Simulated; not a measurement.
Cd$_{23}$SbTe$_{24}$ (charge +1): single-point calculation (part 2 of 2)

The same run, continued: Cd$_{23}$SbTe$_{24}$ (defect cell, 48 atoms in the cell, total charge +1); DFT PBE, scalar-relativistic, plane waves, PAW, spin-polarised; cutoff 420 eV, 1×1×1 k-mesh, Gaussian smearing of 0.05 eV, collinear spins. The structure derives from a Materials Project entry.

## Output, continued
```
--- Per-component energies (eV) ---
  E_band       = -19274.283001
  E_kinetic    = 16121.302427
  E_local      = -132024.216806  (includes V_loc(G=0)·N_el)
  E_nonlocal   = -6314.489008
  E_hartree    = 66329.474929
  E_xc         = -7163.541774
  E_vxc        = -7662.122135  (∫ρ·V_xc dr)
  E_paw        = -210395.666072  (= ΣΔE_a)
  E_vpaw       = -22053.716068  (= ΣTr[D̂ρ^β])
  E_aug_tail   = -0.003851  (compensation charges beyond the density's cutoff)
  E_ewald      = -90436.077460
  E_smearing   = -0.000000  (= −TS)
  E_closure    = -0.000000  (closes the sum)
  E_deformation_potential = 11.845811  (in the stress; not in F)
  Σ components = -363883.217613   (vs F -363883.217613, Δ=0.00e0)
--- Forces (eV/Å), atoms counted from 1 ---
  atom   1  Sb     0.01927482     0.00254455    -0.00077430
  atom   2  Cd     0.00076597     0.00152082    -0.02378708
  atom   3  Cd     0.00025789     0.01874149    -0.02544932
  atom   4  Cd     0.01027667    -0.01631316    -0.03343119
  atom   5  Cd    -0.01119544     0.01642972    -0.04343615
  atom   6  Cd     0.02811940     0.00420599    -0.02152792
  atom   7  Cd     0.00489490     0.00151168    -0.02789974
  atom   8  Cd    -0.00561701    -0.00167873    -0.02733731
  atom   9  Cd     0.02229761     0.00595450    -0.03954131
  atom  10  Cd    -0.01185605     0.00499914    -0.02029204
  atom  11  Cd    -0.00915222    -0.01352655    -0.02342733
  atom  12  Cd    -0.00597000     0.00623337    -0.02870134
  atom  13  Cd     0.00218071     0.01112978     0.00289857
  atom  14  Cd    -0.00056528    -0.01212943     0.01676319
  atom  15  Cd     0.00592544    -0.00058574     0.03274334
  atom  16  Cd     0.02920284     0.00889230     0.02574617
  atom  17  Cd     0.00607000     0.00804202     0.00469286
  atom  18  Cd     0.00864226     0.00017749     0.03595816
  atom  19  Cd    -0.01081456     0.00552113     0.03374410
  atom  20  Cd     0.00208396     0.00746240     0.03156792
  atom  21  Cd    -0.00913818     0.00431788     0.00480379
  atom  22  Cd    -0.01034482    -0.00202500     0.04158696
  atom  23  Cd    -0.02919766     0.00236860     0.02367389
  atom  24  Cd    -0.00641678    -0.00419059     0.02322010
  atom  25  Te     0.00491159    -0.01087788     0.04775365
  atom  26  Te     0.00810137     0.11487535    -0.02344348
  atom  27  Te     0.02889188    -0.00126583     0.01461378
  atom  28  Te    -0.12118853    -0.05926400    -0.03020108
  atom  29  Te    -0.00806126    -0.01021495     0.02124002
  atom  30  Te     0.00545227    -0.01654499    -0.01125279
  atom  31  Te    -0.02462261     0.00184919    -0.01254023
  atom  32  Te     0.00304058    -0.00248551    -0.00769697
  atom  33  Te     0.00050305    -0.00122945     0.01644863
  atom  34  Te    -0.00502281    -0.01124299    -0.01492698
  atom  35  Te     0.09612270    -0.03816664    -0.02086809
  atom  36  Te    -0.02557540    -0.01010696     0.03696813
  atom  37  Te    -0.00692922    -0.01309012    -0.01011608
  atom  38  Te    -0.00320059    -0.01971458    -0.02068195
  atom  39  Te    -0.02608014     0.00428185     0.01160183
  atom  40  Te     0.00846374    -0.00831862     0.00703230
  atom  41  Te    -0.01671434     0.01441518     0.00244571
  atom  42  Te     0.00071850    -0.00844157     0.01779248
  atom  43  Te    -0.00230973     0.00588926     0.00501516
  atom  44  Te     0.00116875     0.01022498     0.00476947
  atom  45  Te     0.02276419     0.01518652    -0.00598077
  atom  46  Te     0.01120571    -0.00299802     0.01044808
  atom  47  Te    -0.00582959    -0.01001772    -0.00141882
  atom  48  Te     0.02446420    -0.00234601     0.00117830
  max |Σ_I F_I| component: 2.57e-5 eV/Å
--- Band table (eV) ---
  k-point 0 ↑: bands = ["-95.5229", "-95.4880", "-95.4859", "-95.4813", "-95.4435", "-95.4411", "-95.4316", "-95.4299", "-95.4175", "-95.4159", ... 306 levels left out ..., "-1.2580", "-1.2577", "-1.2504", "-1.2497", "-1.2458", "-1.2448", "-1.2355", "-1.2335", "-1.2333", "-1.2189", "-1.2172", "-1.2127", "-1.2123", "-1.2044", "-1.2011", "-1.1991", "-1.1865", "-1.1848", "-1.1680", "-1.1634", "-1.1570", "-1.1567", "-1.1379", "-1.1189", "-1.0860", "-1.0651", "-1.0568", "-1.0374", "-1.0242",
      "-0.9734", "-0.9473", "-0.9250", "-0.9066", "-0.8979", "-0.8760", "-0.8693", "-0.8516", "-0.8391", "-0.7933", "-0.7690", "-0.7617", "2.4424", "2.4999", "2.5066", "2.5365", "2.5408", "2.7029", "2.7040", "2.7688", "2.8626", "2.8665", "2.8892", "3.0399", "3.1672", "3.1756", "3.2356", "3.2727", "3.2750", "3.3521", "3.3555", "3.3661", "3.5983", "3.6166", "3.7312", "4.0197", "4.0575", "4.1678", "4.1867", "4.4350",
      "4.5132", "4.5162", "4.8421", "4.8475", "4.8581", "4.9235", "4.9720", "4.9948", "5.0004", "5.1233", "5.1452", "5.1742", "5.2217", "5.2371", "5.2507", "5.2532", "5.2591", "5.3178", "5.3378", "5.3402", "5.3477", "5.3751", "5.3762", "5.3838", "5.3854", "5.4236", "5.4435", "5.4585", "5.4656", "5.4762", "5.4858", "5.4890", "5.4918", "5.8180", "5.8242", "5.8345", "5.8682", "5.9182", "5.9273", "5.9829",
      "6.3406", "6.5296", "6.5345", "6.5798", "7.3822", "8.0697", "8.2377", "8.2706", "8.4655", "8.8759", "8.9664", "9.0479", "9.1139", "9.1370", "9.2232", "9.2470", "9.3391", "9.5244", "9.5553", "9.6462", "9.6510", "9.6664", "9.6701", "9.7136", "9.8727", "9.9259", "10.1631", "10.1927", "10.2917", "10.4121", "10.4708", "10.5424", "10.5526", "10.5604", "10.5867", "10.6708", "10.7275", "10.7453", "10.8119", "10.8348",
      "10.8518", "10.8627", "10.8931", "10.9100", "10.9286", "11.0554", "11.1563", "11.1928", "11.2292", "11.4721", "11.4787", "11.6199", "11.7927", "11.8804", "11.9184", "11.9495", "11.9696", "11.9828", "11.9903", "12.0066", "12.0522", "12.0679", "12.1173", "12.2646", "12.2977", "12.4796", "12.4812", "12.5368", "12.7385", "12.8010", "12.8060", "12.8454", "12.8510", "12.8719", "12.8820", "12.8880", "12.9014", "12.9043", "12.9177", "12.9490",
      "12.9598", "12.9733", "12.9841", "13.0437", "13.1212", "13.1283", "13.1713", "13.2279", "13.2742", "13.3093", "13.4677"]
  k-point 0 ↓: bands = ["-95.5229", "-95.4880", "-95.4859", "-95.4813", "-95.4435", "-95.4411", "-95.4316", "-95.4299", "-95.4175", "-95.4159", ... 306 levels left out ..., "-1.2580", "-1.2577", "-1.2504", "-1.2497", "-1.2458", "-1.2448", "-1.2355", "-1.2335", "-1.2333", "-1.2189", "-1.2172", "-1.2127", "-1.2123", "-1.2044", "-1.2011", "-1.1991", "-1.1865", "-1.1848", "-1.1680", "-1.1634", "-1.1570", "-1.1567", "-1.1379", "-1.1189", "-1.0860", "-1.0651", "-1.0568", "-1.0374", "-1.0242",
      "-0.9734", "-0.9473", "-0.9250", "-0.9066", "-0.8979", "-0.8760", "-0.8693", "-0.8516", "-0.8391", "-0.7933", "-0.7690", "-0.7617", "2.4424", "2.4999", "2.5066", "2.5365", "2.5408", "2.7029", "2.7041", "2.7688", "2.8626", "2.8665", "2.8892", "3.0399", "3.1672", "3.1756", "3.2356", "3.2727", "3.2750", "3.3521", "3.3555", "3.3661", "3.5983", "3.6166", "3.7312", "4.0197", "4.0575", "4.1678", "4.1867", "4.4350",
      "4.5132", "4.5162", "4.8421", "4.8475", "4.8581", "4.9235", "4.9720", "4.9948", "5.0004", "5.1233", "5.1452", "5.1742", "5.2217", "5.2371", "5.2507", "5.2532", "5.2591", "5.3178", "5.3378", "5.3402", "5.3477", "5.3751", "5.3762", "5.3838", "5.3854", "5.4236", "5.4435", "5.4585", "5.4656", "5.4762", "5.4858", "5.4890", "5.4918", "5.8180", "5.8242", "5.8345", "5.8682", "5.9182", "5.9273", "5.9829",
      "6.3406", "6.5296", "6.5345", "6.5798", "7.3822", "8.0697", "8.2377", "8.2706", "8.4655", "8.8759", "8.9664", "9.0479", "9.1139", "9.1370", "9.2232", "9.2470", "9.3391", "9.5244", "9.5553", "9.6462", "9.6510", "9.6664", "9.6701", "9.7136", "9.8727", "9.9259", "10.1631", "10.1927", "10.2917", "10.4121", "10.4708", "10.5424", "10.5526", "10.5604", "10.5867", "10.6708", "10.7275", "10.7453", "10.8119", "10.8348",
      "10.8518", "10.8627", "10.8931", "10.9100", "10.9286", "11.0554", "11.1563", "11.1928", "11.2292", "11.4721", "11.4787", "11.6199", "11.7927", "11.8804", "11.9184", "11.9495", "11.9696", "11.9828", "11.9904", "12.0066", "12.0522", "12.0679", "12.1173", "12.2646", "12.2977", "12.4796", "12.4812", "12.5368", "12.7385", "12.8010", "12.8061", "12.8454", "12.8510", "12.8719", "12.8820", "12.8880", "12.9014", "12.9043", "12.9177", "12.9490",
      "12.9598", "12.9733", "12.9841", "13.0437", "13.1212", "13.1283", "13.1713", "13.2279", "13.2742", "13.3093", "13.4677"]
--- Löwdin populations: 48 sites ---
  site symbol       q [e]    m [muB]
     0     Sb     14.6050     0.0000
     1     Cd     18.8656     0.0000
     2     Cd     18.8720     0.0000
     3     Cd     18.8741     0.0000
     4     Cd     18.8876     0.0000
     5     Cd     18.8677     0.0000
     6     Cd     18.8637     0.0000
     7     Cd     18.8637     0.0000
     8     Cd     18.8875     0.0000
     9     Cd     18.8682     0.0000
    10     Cd     18.8739     0.0000
    11     Cd     18.8725     0.0000
    12     Cd     18.8617     0.0000
    13     Cd     18.8611     0.0000
    14     Cd     18.8608     0.0000
    15     Cd     18.8597     0.0000
    16     Cd     18.8569     0.0000
    17     Cd     18.8562     0.0000
    18     Cd     18.8574     0.0000
    19     Cd     18.8573     0.0000
    20     Cd     18.8567     0.0000
    21     Cd     18.8561     0.0000
    22     Cd     18.8600     0.0000
    23     Cd     18.8604     0.0000
    24     Te     16.8992     0.0000
    25     Te     16.6180    -0.0000
    26     Te     16.8962     0.0000
    27     Te     16.6423    -0.0000
    28     Te     16.9089     0.0000
    29     Te     16.9112     0.0000
    30     Te     16.9065    -0.0000
    31     Te     16.9063    -0.0000
    32     Te     16.9091     0.0000
    33     Te     16.9114     0.0000
    34     Te     16.6386    -0.0000
    35     Te     16.8960     0.0000
    36     Te     16.9086     0.0000
    37     Te     16.6134    -0.0000
    38     Te     16.9035     0.0000
    39     Te     16.9051     0.0000
    40     Te     16.9069     0.0000
    41     Te     16.9089     0.0000
    42     Te     16.9102    -0.0000
    43     Te     16.9101    -0.0000
    44     Te     16.9068     0.0000
    45     Te     16.9087     0.0000
    46     Te     16.9050     0.0000
    47     Te     16.9033     0.0000
  spilling = 0.005665 (of n_electrons = 858.000000)
--- Bader charges: 48 sites ---
  site symbol  charge [e]  shift [e]    m [muB]
     0     Sb      0.6131     0.0000     0.0000
     1     Cd      0.5527     0.0005     0.0000
     2     Cd      0.5399     0.0005     0.0000
     3     Cd      0.5377     0.0005     0.0000
     4     Cd      0.5290     0.0005     0.0000
     5     Cd      0.5384     0.0006     0.0000
     6     Cd      0.5474     0.0005     0.0000
     7     Cd      0.5473     0.0005     0.0000
     8     Cd      0.5290     0.0005     0.0000
     9     Cd      0.5386     0.0006     0.0000
    10     Cd      0.5373     0.0005     0.0000
    11     Cd      0.5402     0.0005     0.0000
    12     Cd      0.5561     0.0005     0.0000
    13     Cd      0.5487     0.0005     0.0000
    14     Cd      0.5533     0.0005     0.0000
    15     Cd      0.5478     0.0005     0.0000
    16     Cd      0.5541     0.0005     0.0000
    17     Cd      0.5537     0.0006     0.0000
    18     Cd      0.5541     0.0006     0.0000
    19     Cd      0.5542     0.0005     0.0000
    20     Cd      0.5540     0.0005     0.0000
    21     Cd      0.5537     0.0006     0.0000
    22     Cd      0.5480     0.0005     0.0000
    23     Cd      0.5531     0.0005     0.0000
    24     Te     -0.5166     0.0005     0.0000
    25     Te     -0.4502     0.0001     0.0000
    26     Te     -0.5118     0.0005     0.0000
    27     Te     -0.4571     0.0002     0.0000
    28     Te     -0.5205     0.0006     0.0000
    29     Te     -0.5191     0.0006     0.0000
    30     Te     -0.5157     0.0006     0.0000
    31     Te     -0.5157     0.0006     0.0000
    32     Te     -0.5201     0.0006     0.0000
    33     Te     -0.5196     0.0006     0.0000
    34     Te     -0.4575     0.0002     0.0000
    35     Te     -0.5111     0.0005     0.0000
    36     Te     -0.5308     0.0005     0.0000
    37     Te     -0.4492     0.0001     0.0000
    38     Te     -0.5159     0.0006     0.0000
    39     Te     -0.5176     0.0006     0.0000
    40     Te     -0.5187     0.0006     0.0000
    41     Te     -0.5198     0.0006     0.0000
    42     Te     -0.5217     0.0006     0.0000
    43     Te     -0.5216     0.0006     0.0000
    44     Te     -0.5183     0.0006     0.0000
    45     Te     -0.5197     0.0006     0.0000
    46     Te     -0.5173     0.0006     0.0000
    47     Te     -0.5156     0.0006     0.0000
  estimated error of the sums over rays = 3.2e-4 e
```

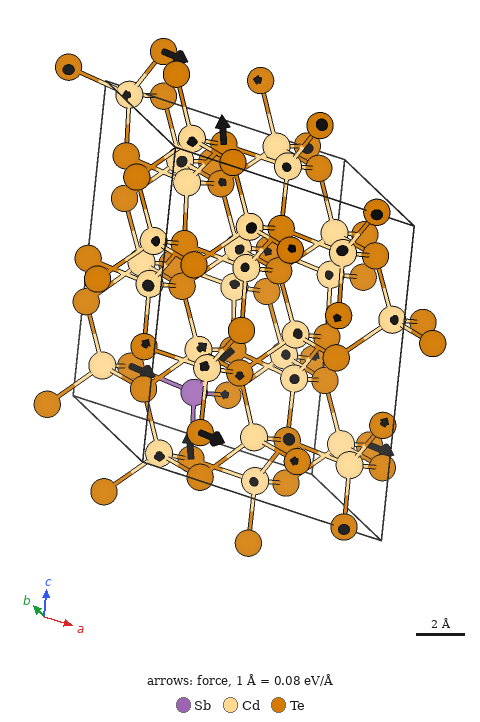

Figure 1. Forces on the atoms as black arrows (ball-and-stick view of the cell of the calculation, seen slightly off an axis; bonded neighbours outside the cell are drawn too); the smallest are left out. The largest act on Te28 (0.14 eV/Å); Te26 (0.12 eV/Å); Te35 (0.11 eV/Å); Te25 (0.05 eV/Å), among others. Atoms are counted from 1 in the order of the input and aren't labelled in the picture. The geometry is not a stationary point of this energy.

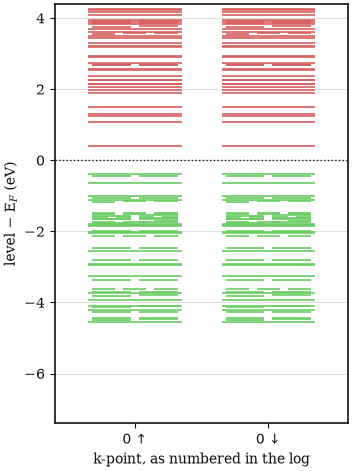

Figure 2. Kohn–Sham levels near the Fermi level (dotted) at the few k-points that the log prints; levels within 0.02 eV of each other stand side by side. Among these points the highest filled and lowest empty levels are 0.80 eV apart, which is the gap on the mesh.

Cost: the run behind this (48 atoms in its input) took 90 s (wall time) on 8 threads of Arm Neoverse V1, with a peak memory of 4.4 GiB. Launch command: `dft run input.yaml --threads 8 --pin off --max-ram 16384MiB --backend cpu --events-out ev --progress --plain --runs-dir out`. The host was shared, so the time is rough. The program was a development build.
